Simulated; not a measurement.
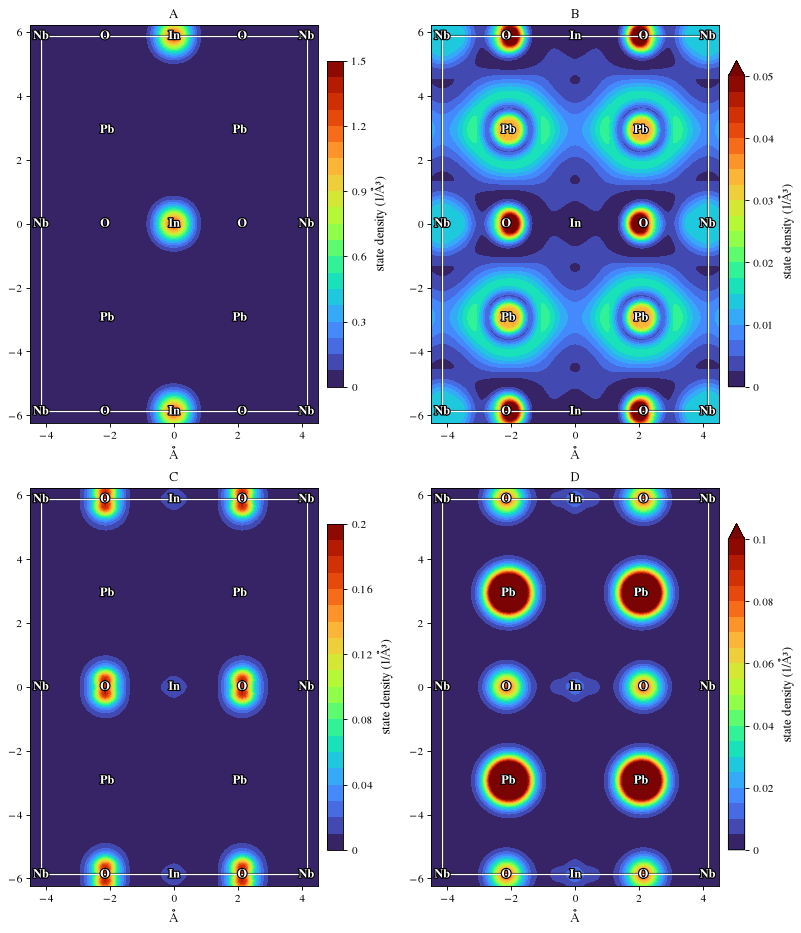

NbInPb2O6: densities of the states in four energy windows, on the (101) plane of the conventional cell.

Space group Fm-3m; not relaxed (largest force 0.4 eV/Å); the calculation finds a residual pressure of about −2 GPa at this fixed cell. Spin-orbit coupling, left out here, splits and shifts the levels of such heavy elements, by tenths of an eV up to several eV. The cell comes from a database of computed structures, not from a measurement.

All numbers below come from an electronic-structure code, DFT PBE, scalar-relativistic, plane waves, PAW.

Core electrons are frozen (PAW), so the fields are smoothed inside the atomic spheres.

```yaml
crystal:
  lattice:
    - [8.30885, 0.00000, 0.00000]
    - [0.00000, 8.30885, 0.00000]
    - [0.00000, 0.00000, 8.30885]
  atoms:
    - { symbol: Nb, position: [0.00000, 0.00000, 0.00000] }
    - { symbol: Nb, position: [0.50000, 0.50000, 0.00000] }
    - { symbol: Nb, position: [0.50000, 0.00000, 0.50000] }
    - { symbol: Nb, position: [0.00000, 0.50000, 0.50000] }
    - { symbol: In, position: [0.50000, 0.00000, 0.00000] }
    - { symbol: In, position: [0.00000, 0.50000, 0.00000] }
    - { symbol: In, position: [0.00000, 0.00000, 0.50000] }
    - { symbol: In, position: [0.50000, 0.50000, 0.50000] }
    - { symbol: Pb, position: [0.75000, 0.25000, 0.25000] }
    - { symbol: Pb, position: [0.25000, 0.75000, 0.25000] }
    - { symbol: Pb, position: [0.25000, 0.25000, 0.75000] }
    - { symbol: Pb, position: [0.75000, 0.75000, 0.75000] }
    - { symbol: Pb, position: [0.25000, 0.25000, 0.25000] }
    - { symbol: Pb, position: [0.75000, 0.75000, 0.25000] }
    - { symbol: Pb, position: [0.75000, 0.25000, 0.75000] }
    - { symbol: Pb, position: [0.25000, 0.75000, 0.75000] }
    - { symbol: O, position: [0.75849, 0.00000, 0.00000] }
    - { symbol: O, position: [0.25849, 0.50000, 0.00000] }
    - { symbol: O, position: [0.25849, 0.00000, 0.50000] }
    - { symbol: O, position: [0.75849, 0.50000, 0.50000] }
    - { symbol: O, position: [0.24151, 0.00000, 0.00000] }
    - { symbol: O, position: [0.74151, 0.50000, 0.00000] }
    - { symbol: O, position: [0.74151, 0.00000, 0.50000] }
    - { symbol: O, position: [0.24151, 0.50000, 0.50000] }
    - { symbol: O, position: [0.50000, 0.00000, 0.25849] }
    - { symbol: O, position: [0.00000, 0.50000, 0.25849] }
    - { symbol: O, position: [0.00000, 0.00000, 0.75849] }
    - { symbol: O, position: [0.50000, 0.50000, 0.75849] }
    - { symbol: O, position: [0.00000, 0.00000, 0.24151] }
    - { symbol: O, position: [0.50000, 0.50000, 0.24151] }
    - { symbol: O, position: [0.50000, 0.00000, 0.74151] }
    - { symbol: O, position: [0.00000, 0.50000, 0.74151] }
    - { symbol: O, position: [0.50000, 0.25849, 0.00000] }
    - { symbol: O, position: [0.00000, 0.75849, 0.00000] }
    - { symbol: O, position: [0.00000, 0.25849, 0.50000] }
    - { symbol: O, position: [0.50000, 0.75849, 0.50000] }
    - { symbol: O, position: [0.00000, 0.24151, 0.00000] }
    - { symbol: O, position: [0.50000, 0.74151, 0.00000] }
    - { symbol: O, position: [0.50000, 0.24151, 0.50000] }
    - { symbol: O, position: [0.00000, 0.74151, 0.50000] }
```

### Match the panels to the energy ranges (zero at the valence-band maximum): −17.2 to −15.3 eV, −12.14 to −11.65 eV, −0.6 to 0.0 eV and +2.4 to +3.0 eV.

Panel A: −12.14 to −11.65 eV, a separate group of bands, mainly In 4d (95 %).
Panel B: +2.4 to +3.0 eV, the bottom of the conduction band, mainly Pb 6p (65 %), O 2s (15 %) and O 2p (10 %).
Panel C: −0.6 to 0.0 eV, the top of the valence band, mainly O 2p (95 %).
Panel D: −17.2 to −15.3 eV, a separate group of bands (semicore or deep states), mainly Pb 5d (60 %) and O 2s (30 %).
The characters are Löwdin shares on a minimal set of atomic orbitals.

Of two timed runs behind this (inputs of 10 atoms), the shorter took 9 s of wall time and the longer 62 s, on 2 threads of Arm Neoverse N1. Launch command: `dft run input.yaml --threads 2 --pin off --max-ram 4096MiB --backend cpu --events-out ev --progress --plain --runs-dir out`. The hosts were shared, so the times are rough. The program was a development build.
